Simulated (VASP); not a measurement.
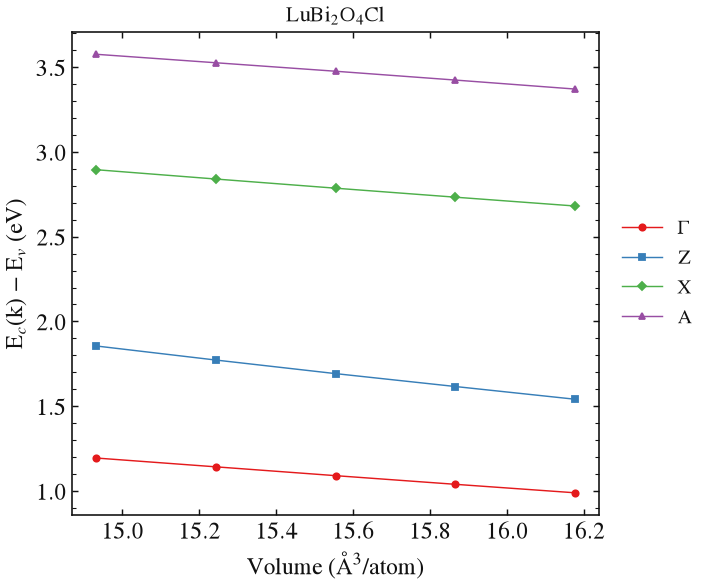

Lowest conduction level at each named k point, counted from the valence-band top at M.

System: LuBi₂O₄Cl, space group P4/mmm, 8 atoms in the cell. The cell is scaled at fixed shape and fractional positions. At 15.55 Å³/atom, a = 3.787 Å, c = 8.676 Å (tetragonal axes). Computed with VASP 6.6.1: LDA, VASP PAW PBE potentials, release 64 (Bi_d, Lu, Cl, O), no spin polarisation, no spin-orbit coupling, 6×6×4 k mesh, 520 eV cutoff.

Question: How does each level move from 14.93 Å³/atom to 16.18 Å³/atom?

Answer: Γ falls by 0.20 eV, Z falls by 0.32 eV, X falls by 0.21 eV and A falls by 0.21 eV.

Question: What are the deformation potentials dE/d ln V?

Answer: Straight lines against ln V have slopes of −2.6 eV at Γ, −3.9 eV at Z, −2.7 eV at X and −2.6 eV at A.

Question: Which of these conduction levels is lowest, and does that change?

Answer: The lowest is the one at Γ, over the whole range, so among these points the gap stays indirect.

The values:
| volume | Γ (eV) | Z (eV) | X (eV) | A (eV) |
| --- | --- | --- | --- | --- |
| 14.93 Å³/atom | 1.19 | 1.85 | 2.89 | 3.58 |
| 15.24 Å³/atom | 1.14 | 1.77 | 2.84 | 3.53 |
| 15.55 Å³/atom | 1.09 | 1.69 | 2.79 | 3.48 |
| 15.87 Å³/atom | 1.04 | 1.62 | 2.73 | 3.42 |
| 16.18 Å³/atom | 0.99 | 1.54 | 2.68 | 3.37 |

The PAW data sets were made with another functional. Spin-orbit coupling is left out, which matters for Bi and Lu. Semilocal functionals put the filled 4f levels of Lu too high.

Timing: 5 timed runs behind this (LDA equation of state; inputs of 8 atoms) took 39 to 56 s of wall time each (median 42 s), on 4 MPI ranks of Intel Xeon Platinum 8488C (Sapphire Rapids). Launch command: `mpirun -np 4 vasp_std > vasp.out`. The hosts were shared with other jobs.
